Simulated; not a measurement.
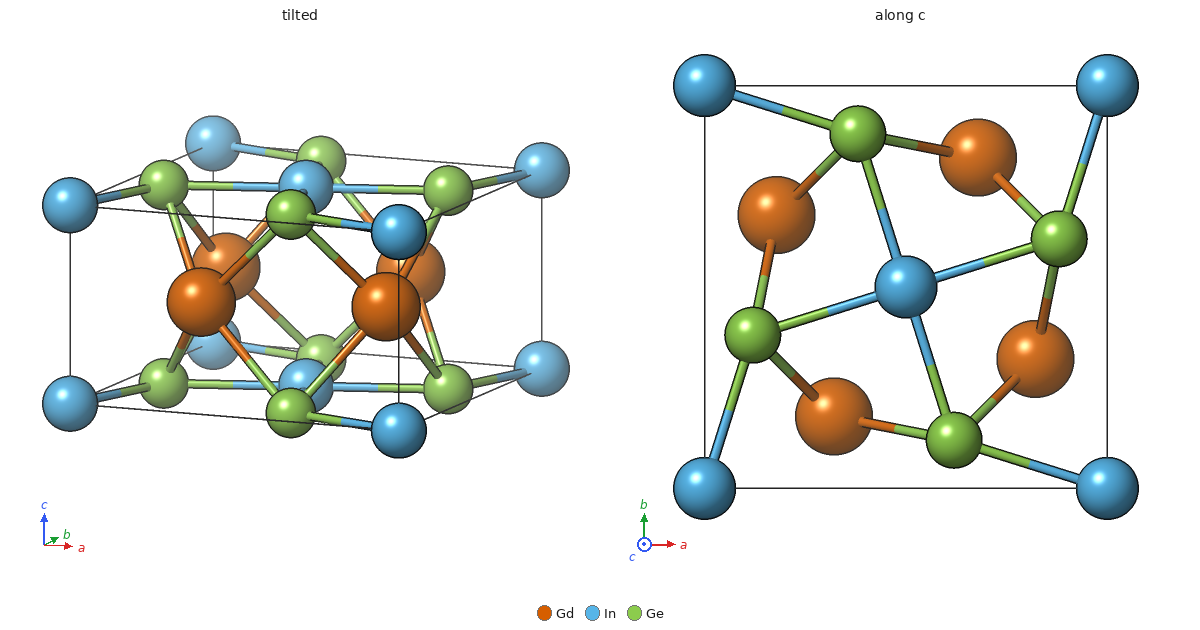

Drawn in the ball-and-stick manner and seen slightly off an axis and along the c axis. The parallelepiped is the conventional unit cell.

Gd2InGe2, space group P4/mbm (No. 127), a = 7.506 Å, b = 7.506 Å, c = 4.231 Å, α = 90.00°, β = 90.00°, γ = 90.00°. Provenance: a measured structure from the Crystallography Open Database. Earlier steps of the study may have refined or changed the cell and positions. The program was used for an electronic-structure calculation on it.

This one geometry was computed with an electronic-structure code (DFT, plane waves, PAW) at three levels of theory: PBEsol, LDA and r2SCAN.

### Which level gives the highest pressure at this volume, and what does that say about its equilibrium volume?

Highest: r2SCAN (-1.2 GPa), which points to the largest equilibrium volume. Lowest, with the smallest volume: LDA (-5.6 GPa). Levels within 0.5 GPa of each other can't be told apart.

### How does the band gap change with the level of theory?

All levels give a metal.

### Collect the results in a table.

| level | cutoff (eV) | k-mesh of the run's cell | gap (eV) | pressure (GPa) | absolute moment (μB/atom) |
| --- | --- | --- | --- | --- | --- |
| PBEsol | 420 | 4×4×6 | metal | -3.4 | 2.85 |
| LDA | 420 | 4×4×6 | metal | -5.6 | 2.84 |
| r2SCAN | 500 | 4×4×6 | metal | -1.2 | 2.94 |

Gaps are taken on the k-mesh or band path of each run.

Wall-clock times with 10 atoms in the input: LDA single point, 26 s; PBEsol single point, 33 s; r2SCAN single point, 72 s. They ran on 4 threads of AMD EPYC 7R43 (Zen 3). Launch command: `dft run input.yaml --threads 4 --pin off --max-ram 8192MiB --backend cpu --events-out ev --progress --plain --runs-dir out`. This isn't a like-for-like benchmark. The hosts were shared, so the times are rough. The program was a development build.
